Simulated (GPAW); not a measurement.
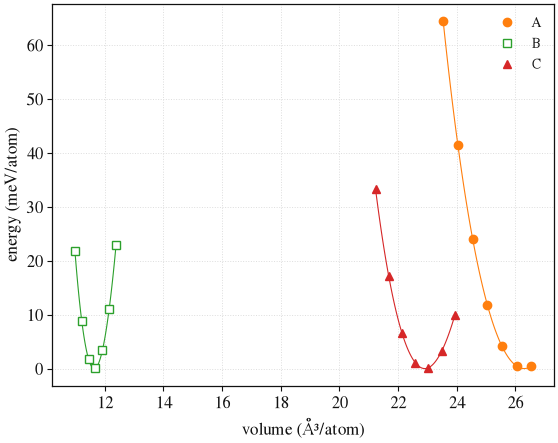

Plotted: energy against volume, with one curve for each compound, for BP, GaAs and HgS (all in space group F-43m (No. 216)). The labels are replaced by letters.

How it was computed, with GPAW 26.7.0: PAW DFT in plane waves, on a grid or in atomic orbitals, no spin polarisation; energies at scaled volumes of the given cell, shape and fractions fixed, counted from the fit's minimum, third-order Birch-Murnaghan fit. Level: rSCAN.

```json
{"setting": "occupations", "value": "Fermi–Dirac"}
{"setting": "smearing width", "value": "0.05 eV"}
{"setting": "potentials", "value": "GPAW PAW data sets (gpaw data 1.2.1)"}
```

Question: Which letter stands for which compound?

Answer: A: HgS; B: BP; C: GaAs.

Caveats: the fit and the printed pressures may not fully agree, or the minimum may lie near the end of the range; spin-orbit coupling left out, heavy elements (HgS).

Timing: 3 timed runs behind this (rSCAN equation of state; inputs of 2 atoms) needed 3.1 to 4.2 min of wall time each, on one thread of Arm Neoverse V2 or Intel Xeon Platinum 8488C (Sapphire Rapids). The hosts were shared, so the times are rough.
